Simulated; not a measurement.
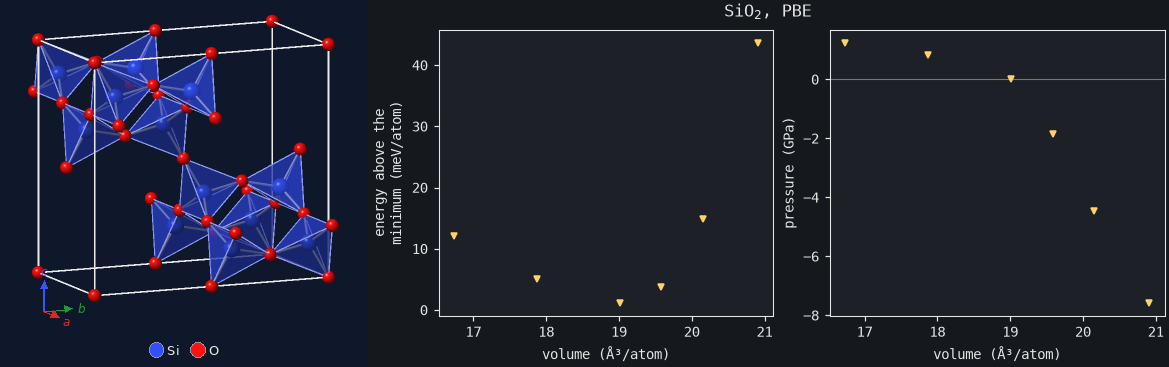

The figure shows the energy above the minimum and pressure against volume for SiO₂, space group Imma (No. 74). The conventional cell is drawn beside the plot.

Cell as given: a = 7.090 Å, b = 7.090 Å, c = 7.090 Å, α = 136.22°, β = 94.22°, γ = 101.79°; 12 atoms.

Method: third-order Birch-Murnaghan fit to density functional energies at scaled volumes of the given relaxed cell, shape and atoms relaxed at each volume; energies count from the fitted minimum; plane waves with PAW datasets, Γ-centred k mesh. Level: PBE, no spin polarisation.

```tsv
setting	value
wave cutoff	420 eV
k mesh	6×6×6
occupations	Gaussian
smearing width	0.02 eV
```

The points at volume 17.300 Å³/atom and 18.441 Å³/atom are left out of the plot. What values does the calculation give there?

| volume (Å³/atom) | energy above the minimum (meV/atom) | pressure (GPa) |
| --- | --- | --- |
| 17.300 | 8.2 | 1.01 |
| 18.441 | 2.5 | 0.61 |

Note: poor fit; pressure derivative unusual; xc potential rough in thin density.

Wall-clock times with 12 atoms in the input, where recorded: PBE cell relaxation, 71 s on 4 threads; PBE fixed-volume relaxation (7 runs), 81 s to 2.6 min each on 2 threads. They ran on Arm Neoverse V1. The times give a sense of scale, and aren't a controlled comparison. The hosts were shared, so the times are rough. The program was a development build.
